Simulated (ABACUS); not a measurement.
**Ge₂Mo: 7 runs along one coordinate**

System: Ge₂Mo (I4/mmm, 3 atoms in the cell).
Method: Kohn-Sham DFT of a periodic cell, PBE, PseudoDojo NC SR 0.4.1 PBE standard, no spin polarisation (ABACUS 3.10.1).

The 7 runs differ only in the geometry, by an even scaling of the cell at fixed fractional positions. The structure derives from a Materials Project entry.

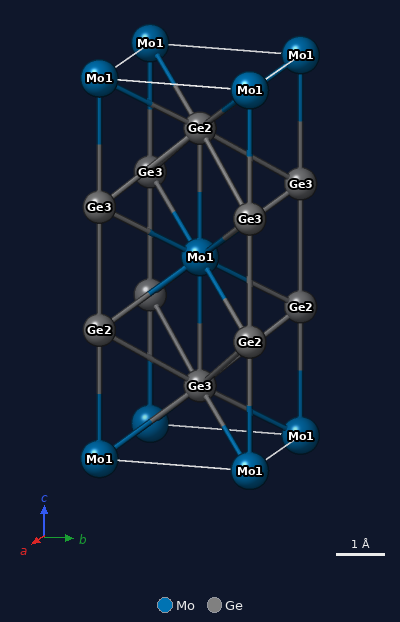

Figure 1. The structure of run 4 (ball-and-stick view of the cell 2 times as large as that of the calculation, set on its symmetry axes, seen slightly off an axis; atoms are numbered from 1 in the order of the input).

## Input file of run 4
```
INPUT_PARAMETERS
suffix              Ge2Mo
calculation         scf
basis_type          lcao
pseudo_dir          ./
orbital_dir         ./
symmetry            1
dft_functional      pbe
ecutwfc             100
pseudo_rcut         10
nspin               1
nbands              26
ks_solver           genelpa
smearing_method     fd
smearing_sigma      0.00367493
scf_thr             1e-07
scf_nmax            100
mixing_type         broyden
mixing_beta         0.7
cal_force           1
cal_stress          1
out_mul             1
```

## File STRU of run 4
```
ATOMIC_SPECIES
Mo 95.9500 Mo.upf
Ge 72.6300 Ge.upf

NUMERICAL_ORBITAL
Mo_confined-atom_7au_3s2p2d1f.orb
Ge_confined-atom_7au_2s2p2d.orb

LATTICE_CONSTANT
1.8897261246

LATTICE_VECTORS
-1.6600964644 1.6600964644 4.0931896642
1.6600964644 -1.6600964644 4.0931896642
1.6600964644 1.6600964644 -4.0931896642

ATOMIC_POSITIONS
Direct

Mo
0.0
1
0.0000000000 0.0000000000 0.0000000000 1 1 1

Ge
0.0
2
0.3383257100 0.3383257100 0.0000000000 1 1 1
0.6616742900 0.6616742900 0.0000000000 1 1 1
```

## File KPT of run 4
```
K_POINTS
0
Gamma
11 11 11 0 0 0
```

Command:
```bash
OMP_NUM_THREADS=1 mpirun -np 4 abacus > log
```

Run 3 differs from it as follows:
```diff
--1.6600964644 1.6600964644 4.0931896642
-1.6600964644 -1.6600964644 4.0931896642
-1.6600964644 1.6600964644 -4.0931896642
+-1.6489545417 1.6489545417 4.0657177649
+1.6489545417 -1.6489545417 4.0657177649
+1.6489545417 1.6489545417 -4.0657177649
```

## Results, with one run withheld

| run | volume per atom (Å³) | free energy per atom, from the lowest run given (meV) | pressure (GPa) |
| --- | --- | --- | --- |
| 1 | 14.138 | 77.46 | 19.05 |
| 2 | 14.439 | 46.34 | 14.16 |
| 3 | 14.740 | ? | ? |
| 4 | 15.041 | 9.29 | 5.89 |
| 5 | 15.341 | 1.56 | 2.41 |
| 6 | 15.642 | 0.00 | −0.70 |
| 7 | 15.943 | 4.01 | −3.48 |

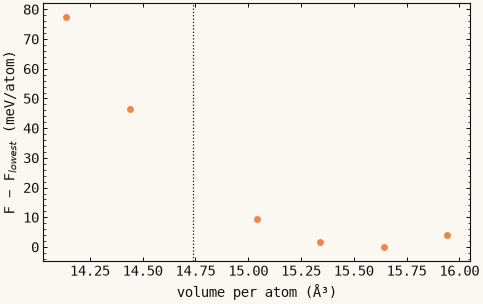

Figure 2. Free energy per atom of the runs given; the dotted line marks run 3.

What should run 3 give?

A cubic polynomial in V^(−2/3) (the Birch–Murnaghan form), fitted to the 6 runs given, misses them by at most 0.01 meV per atom. With x = V^(−2/3) − 0.16392 Å⁻², it reads F = 8.3146 + 4786.3 x + 6.8274e+05 x² + 1.6197e+06 x³ (meV per atom). At run 3 it gives 23.93 meV per atom, and the run itself gives 23.95. The slope of the fit gives a pressure −dF/dV of 9.79 GPa there, and the run prints 9.79 GPa. The fit has its minimum at 15.571 Å³ per atom, where V d²F/dV² gives 157 GPa. Cell shape and fractional positions are held, so this is the stiffness under even scaling; the relaxed bulk modulus wasn't computed.

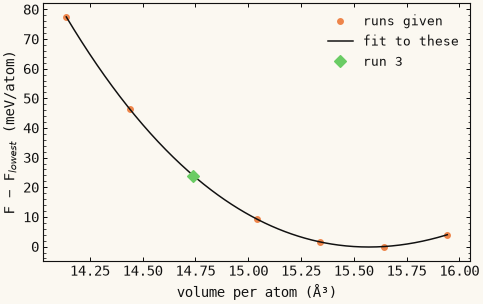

Figure 3. The fit and the withheld run.

## Some lines of the output (run 3)
```
[...]
 E_Fermi        1.3070143850         17.7828430039
 E_Fermi        1.3855872915         18.8518822404
 E_Fermi        1.3645533222         18.5657004064
 E_Fermi        1.3667770727         18.5959560847
 E_Fermi        1.3668280757         18.5966500164
 E_Fermi        1.3668795961         18.5973509870
 E_Fermi        1.3668737412         18.5972713273
 E_Fermi        1.3668734516         18.5972673874
 E_KS(sigma->0) -497.8422979827      -6773.4919579787
 E_Fermi        1.3668733172         18.5972655579
 final etot is -6773.4948637 eV
 EFERMI = 18.597265558 eV
 TOTAL-PRESSURE: 97.928552 KBAR
 !FINAL_ETOT_IS -6773.4948636931540022 eV
```

Notes: Points of doubt noted for this run: home made orbitals.

Wall times with 3 atoms in the input: PBE equation of state (6 runs), 16 to 19 s each; PBE single point, 17 s. They ran on 4 MPI ranks of AMD EPYC 7B13 (Zen 3). This isn't a like-for-like benchmark. The hosts were shared with other jobs, which can slow a run.
